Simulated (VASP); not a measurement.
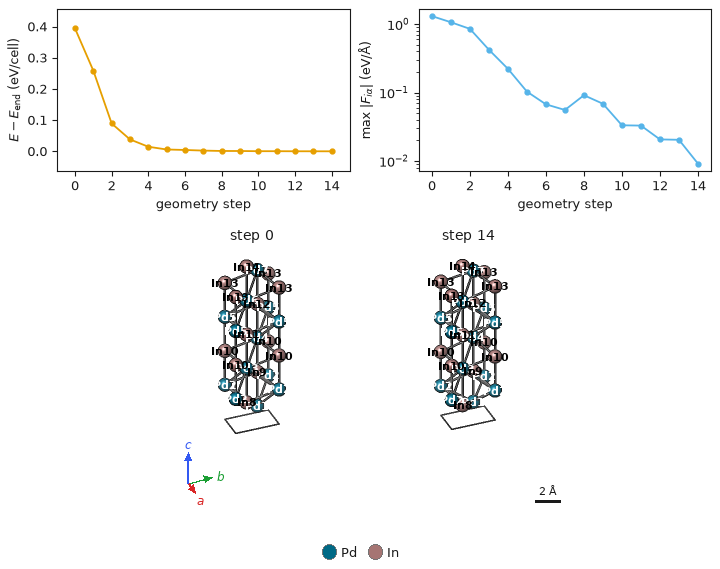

First and last geometry of a relaxation of a slab of composition InPd, with the history of the run. The picture is a ball-and-stick view of the cell of the calculation, outlined in the plane, without the vacuum, seen slightly off an axis.

The run lets the atoms move in a fixed cell.

The calculation used VASP 6.6.1, Kohn-Sham DFT of a periodic cell, PBE, VASP PAW PBE potentials, recommended.

The input:
```
ALGO = Normal ; DIPOL = 0.5 0.5 0.500
EDIFF = 1E-6 ; EDIFFG = -0.02
ENCUT = 520 ; GGA = PE
IBRION = 2 ; IDIPOL = 3
ISIF = 2 ; ISMEAR = 1
KPAR = 4 ; LASPH = True
LCHARG = False ; LDIPOL = True
LREAL = False ; LWAVE = False
NELM = 80 ; NSW = 80
PREC = Accurate ; SIGMA = 0.1
```

Run as
```bash
cat potpaw_PBE.64/Pd/POTCAR potpaw_PBE.64/In_d/POTCAR > POTCAR
mpirun -np 4 vasp_std > vasp.out
```

Question: Read the history and describe the run.

Answer: It converged. Pd1 moves most relative to the layer's centre: 0.34 Å along the normal (+c). Largest moves by element: Pd 0.34 Å, In 0.23 Å. The cell stays as it was. Some distances before and after: Pd1–In9 2.863 → 2.609 Å, Pd1–Pd2 3.305 → 3.077 Å, Pd3–In8 2.863 → 3.078 Å, Pd5–In13 2.863 → 3.044 Å. Among the angles between lasting bonds that change: Pd7–In14–Pd7 109.5° → 107.4°. Over 14 geometry steps the energy falls by 0.394 eV per cell of the calculation. Largest force component: 1.3 eV/Å at the start, 0.0092 eV/Å at the end.

The PBE relaxation behind this (14 atoms in its input) took 32 min on 4 MPI ranks of Intel Xeon 6975P-C (Granite Rapids). The host was shared with other jobs, which can slow a run.
